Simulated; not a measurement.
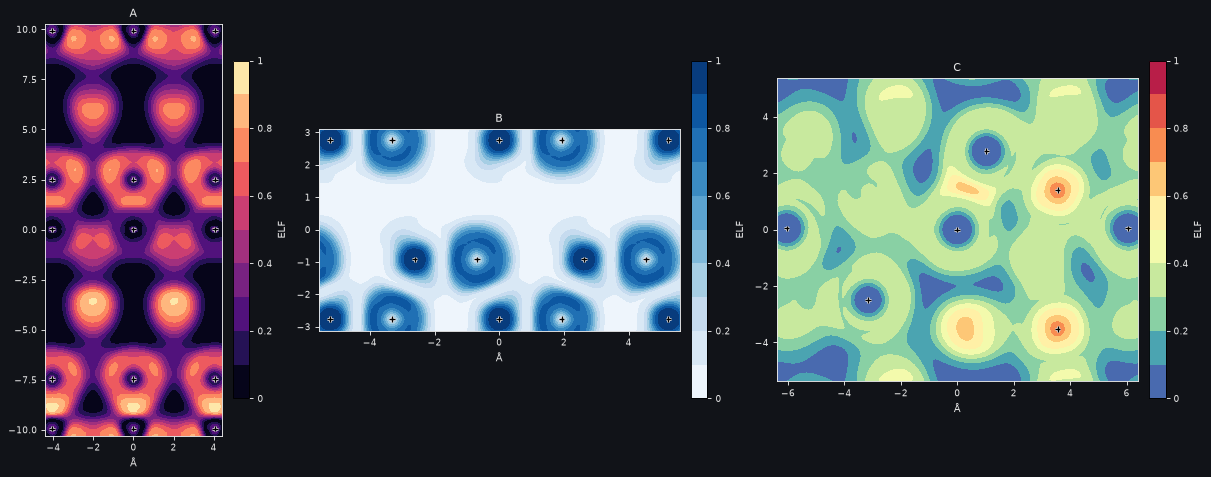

The electron localisation function of 3 systems, each on a plane through atoms (crosses mark nuclei in the plane).

Method: DFT PBE, scalar-relativistic, plane waves, PAW.

System 1: AlGaAs$_{2}$, the (010) plane of the conventional cell. Space group R3m; a structure from a database of computed crystals, not necessarily the ambient phase.

```
Al Ga As
1.0
     4.05718    0.00000    0.00000
    -2.02859    3.51362    0.00000
     0.00000    0.00000   19.87172
Al Ga As
3 3 6
Direct
  0.66667 0.33333 0.33307
  0.33333 0.66667 0.66640
  0.00000 0.00000 0.99973
  0.33333 0.66667 0.16683
  0.00000 0.00000 0.50017
  0.66667 0.33333 0.83350
  0.00000 0.00000 0.12464
  0.66667 0.33333 0.45797
  0.33333 0.66667 0.79131
  0.33333 0.66667 0.29213
  0.00000 0.00000 0.62546
  0.66667 0.33333 0.95879
```

System 2: CoO, the (110) plane of the cell of the magnetic structure. Space group P6₃mc; a structure from a database of computed crystals, not necessarily the ambient phase; spin-polarised.

```
Co O
1.0
     3.19765    0.00000    0.00000
    -1.59882    2.76924    0.00000
     0.00000    0.00000    5.22871
Co O
2 2
Direct
  0.00000 0.00000 0.00347
  0.33333 0.66667 0.50336
  0.00000 0.00000 0.37161
  0.33333 0.66667 0.87156
```

System 3: Sn$_{2}$Au, the (110) plane of the conventional cell. Space group Pbca.

### Which map belongs to which system?

Panel A is system 1, AlGaAs$_{2}$: the plane holds Al, Ga and As. Al–As (2.48 Å): the ELF peaks at about 0.90 between the atoms: localised, covalent bonding. Panel B is system 2, CoO: the plane holds Co and O. Co–O (1.92 Å): the ELF peaks at about 0.85 in the valence shell of O, 0.6 Å from its nucleus, and is about 0.20 at the midpoint: no shared electron pair shows on this line. Panel C is system 3, Sn$_{2}$Au: the plane holds Sn and Au. Sn–Sn (2.97 Å): the ELF peaks at about 0.65 between the atoms.

Wall-clock times: PBE single point (4 atoms), 57 s on one thread; PBE cell relaxation (2 runs, 4 to 24 atoms), 58 s to 13 min each on 4 threads. They ran on Arm Neoverse V2 or Intel Xeon at 2.7 GHz. Launch command of the longest: `dft run input.yaml --threads 4 --pin off --max-ram 10240MiB --backend cpu --events-out ev --progress --plain --runs-dir out`. The times give a sense of scale, and aren't a controlled comparison. The hosts were shared, and the program was a development build.
